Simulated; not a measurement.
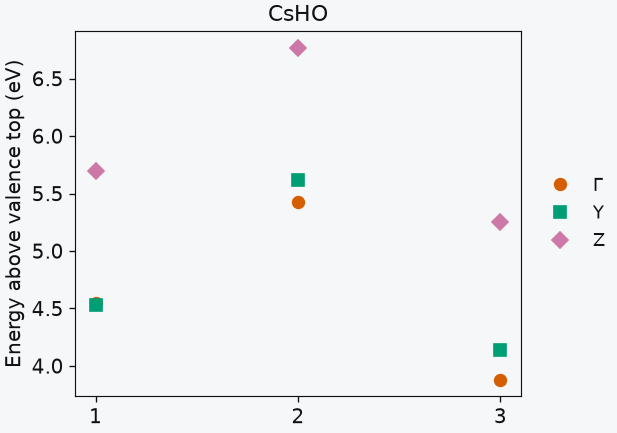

Lowest conduction level at each named k point, counted from the valence-band top at Γ, by several methods on one cell of CsHO, space group Cmc2_1 (No. 36), 6 atoms in the primitive cell, relaxed with r2SCAN; a = 6.11 Å, b = 6.11 Å, c = 4.49 Å, α = 90.00°, β = 90.00°, γ = 138.47°. All runs are without spin-orbit coupling and carry no moments. The names follow the standardised cell of this lattice; in reduced coordinates of the cell that was run, Y is (−0.5, 0.5, 0) and Z is (0, 0, 0.5).

**Which column is which method? They are PBE, HSE06 and r2SCAN.**

1 is r2SCAN; 2 is HSE06; 3 is PBE.

```
method  program  Γ (eV)  Y (eV)  Z (eV)
   PBE  unnamed    3.88    4.14    5.25
r2SCAN  unnamed    4.55    4.53    5.70
 HSE06  unnamed    5.43    5.62    6.77
```

**Does HSE06 shift these levels rigidly from PBE?**

The shifts are +1.55 eV at Γ, +1.48 eV at Y and +1.52 eV at Z, and at points that aren't plotted +1.52 eV (S) and +1.54 eV (T): over the named points that both runs hold, a spread of 0.07 eV on a mean of 1.52 eV, so one shift describes them well.

Settings. PBE: built-in PAW set, 6×6×6 k mesh, 420 eV cutoff, Fermi-Dirac smearing of 0.02 eV. r2SCAN: built-in PAW set, 6×6×6 k mesh, 500 eV cutoff, fixed occupations. HSE06: built-in PAW set, 4×4×4 k mesh, 420 eV cutoff, fixed occupations.

The cell comes from a database of computed structures, and whether it is the stable form of this composition wasn't checked. LDA, GGA and most meta-GGA functionals understate gaps. r2SCAN and HSE06: the PAW data sets were made with another functional. The names follow the standardised cell of this lattice; in reduced coordinates of the cell that was run, S is (0, 0.5, 0) and T is (−0.5, 0.5, 0.5).

Wall-clock times with 6 atoms in the input: PBE single point, 7.7 s; r2SCAN single point, 16 s; HSE06 single point, 3.4 min. They ran on 4 threads of Intel Xeon at 2.5 GHz (Skylake/Cascade Lake). Launch command: `dft run input.yaml --threads 4 --pin off --max-ram 4608MiB --backend cpu --events-out ev --progress --plain --runs-dir out`. The times give a sense of scale, and aren't a controlled comparison. The hosts were shared with other jobs. The program was a development build.
